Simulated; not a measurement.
System: AlN, space group P6_3mc (No. 186).

The given structure:
```
CELL_PARAMETERS angstrom
3.13024 0.00000 0.00000
-1.56512 2.71087 0.00000
0.00000 0.00000 5.01798
ATOMIC_POSITIONS crystal
Al 0.33333 0.66667 0.00173
Al 0.66667 0.33333 0.50173
N 0.33333 0.66667 0.38327
N 0.66667 0.33333 0.88327
```

Method: biaxial strain in the xy plane and strain along z of a crystal, fractional coordinates fixed, by plane-wave density functional theory with PAW datasets, free energies less that of the undisturbed cell. Level: PBE, no spin polarisation.

- wave cutoff: 420 eV
- k mesh: 12×12×6
- occupations: Gaussian
- smearing width: 0.05 eV
- k shift: (0, 0, 0) (mesh steps)
- start: relaxed

Predict the map of the energy change over strain zz and strain xx = yy. The grid: strain zz −0.08, −0.04, 0, 0.04, 0.08 ; strain xx = yy −0.08, −0.04, 0, 0.04, 0.08.

At the origin the energy is lower than all eight neighbouring grid points, so a minimum lies at or close to the given structure. The energy change is least, 0 meV/atom, at strain zz of 0 and strain xx = yy of 0, and largest, 470 meV/atom, at strain zz of −0.08 and strain xx = yy of −0.08. Near the origin the softest direction lies along strain zz, turned by about 11° so that strain xx = yy takes the opposite sign; the curvature across the valley is 2.7 times that along it.

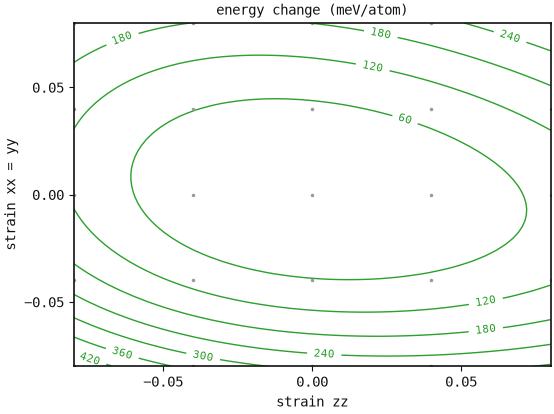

Run times: 25 of the runs behind this (PBE single point; inputs of 4 atoms) needed 1.4 to 5.7 s of wall time each (median 1.7 s), on 1 to 2 threads of AMD EPYC 7R43 (Zen 3) or Arm Neoverse V1. Launch command of the longest: `dft run input.yaml --threads 1 --pin off --max-ram 2560MiB --backend cpu --events-out ev --progress --plain --runs-dir out`. The hosts were shared, and the program was a development build.
